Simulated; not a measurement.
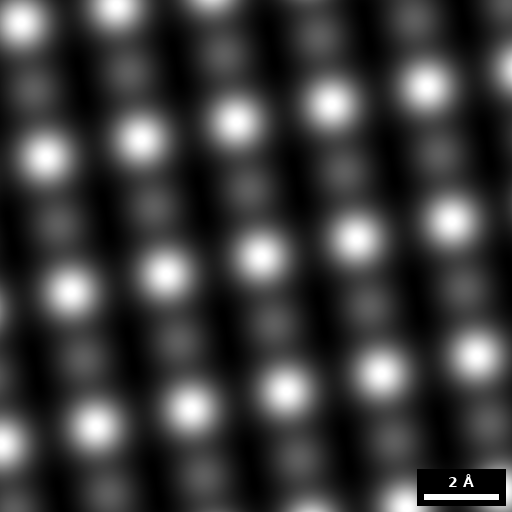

Integrated-DPC-like image of TmMg. Simulated as the projected potential of neutral atoms (B = 0.3 Å²) blurred by a 0.94 Å probe, the thin-sample limit of integrated differential phase contrast. The display is stretched by a gamma of 0.8; percentages refer to the linear signal.

Q: What two-dimensional lattice does the image show, and how large is its cell?

A: The pattern repeats on a rectangular net of 2.6 × 3.7 Å.

Q: Which plane group does this projection have?

A: p2mm: mirror lines in two perpendicular directions, with twofold points where they cross.

Q: How many columns does the smallest repeating cell hold, and how many levels of brightness?

A: 2 columns in the primitive cell of 9.9 Å², with 2 levels of brightness (about 100, 30 % of the brightest, counted from the darkest point).

The crystal is TmMg (Pm-3m, No. 221) seen along [110]. Structure used: the geometry given to an electronic-structure calculation, possibly off equilibrium.

Cost: the calculation behind this (2 atoms in its input) took 7.7 s on 2 threads (processor not recorded). The program was a development build.
